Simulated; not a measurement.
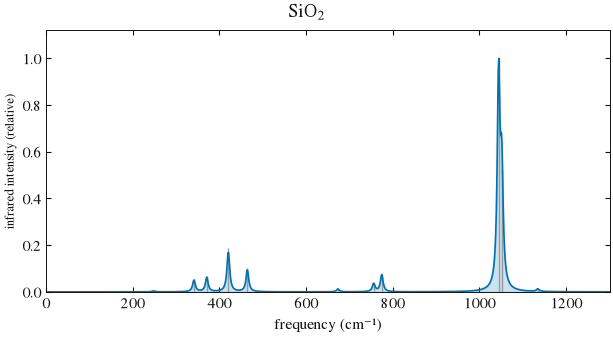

The figure shows the infrared spectrum of the zone-centre phonons for SiO₂, space group P3_221 (No. 154). Lines are broadened by Lorentzians of 7.4 cm⁻¹ full width; the spectrum is scaled to its strongest line. These are zero-field (TO) frequencies; inactive modes don't show.

Structure:
```xyz
9
Lattice="4.9528 0.0000 0.0000 -2.4764 4.2893 0.0000 0.0000 0.0000 5.4443" Properties=species:S:1:pos:R:3 pbc="T T T"
Si    2.3320    0.0000    3.6296
Si   -1.1660    2.0196    1.8148
Si    1.3104    2.2697    0.0000
O     1.3852    1.1411    4.2805
O     3.2720    0.6290    2.4657
O     2.7721    2.5191    0.6510
O     0.2957    1.7702    1.1638
O    -1.0913    3.1481    2.9786
O     0.7956    3.6603    4.7934
```

Calculation: perturbation theory at the zone centre of a relaxed insulator, optical modes (intensities summed over a level), dielectric tensors and Born charges, a negative frequency is imaginary, spin-unpolarised plane waves. Level: PBEsol.

| setting | value |
| --- | --- |
| periodic directions | 3 |
| potentials | PAW |
| wave cutoff | 420 eV |
| k mesh | 6×6×4 |

Which are the strongest infrared lines?

The strongest infrared line is at 1044.1 cm⁻¹, followed by 1051.5 (53 % of it), 420.4 (19 % of it) and 464.4 (10 % of it).

The computed values:

| frequency (cm⁻¹) | degeneracy | infrared ((debye/Å)²/amu) |
| --- | --- | --- |
| 119.6 | 2 | 0.001 |
| 193.6 | 1 | 0 |
| 248.1 | 2 | 0.385 |
| 335.7 | 1 | 0 |
| 341.2 | 1 | 4.63 |
| 370.7 | 2 | 5.73 |
| 420.4 | 2 | 16.1 |
| 439.9 | 1 | 0 |
| 464.4 | 1 | 8.67 |
| 673.5 | 2 | 1.17 |
| 755.9 | 1 | 3.25 |
| 774.5 | 2 | 6.75 |
| 1044.1 | 2 | 84.9 |
| 1051.5 | 1 | 44.7 |
| 1061.1 | 1 | 0 |
| 1134.7 | 2 | 1.04 |

Time and hardware: the PBEsol phonon run behind this took 62 s of wall time on 4 threads of Intel Xeon Platinum 8488C (Sapphire Rapids), with a peak memory of 1.4 GiB. The command was `dft run input.yaml --threads 4 --pin off --max-ram 7372MiB --backend cpu --events-out ev --progress --plain --runs-dir out`. The host was shared, and the program was a development build.
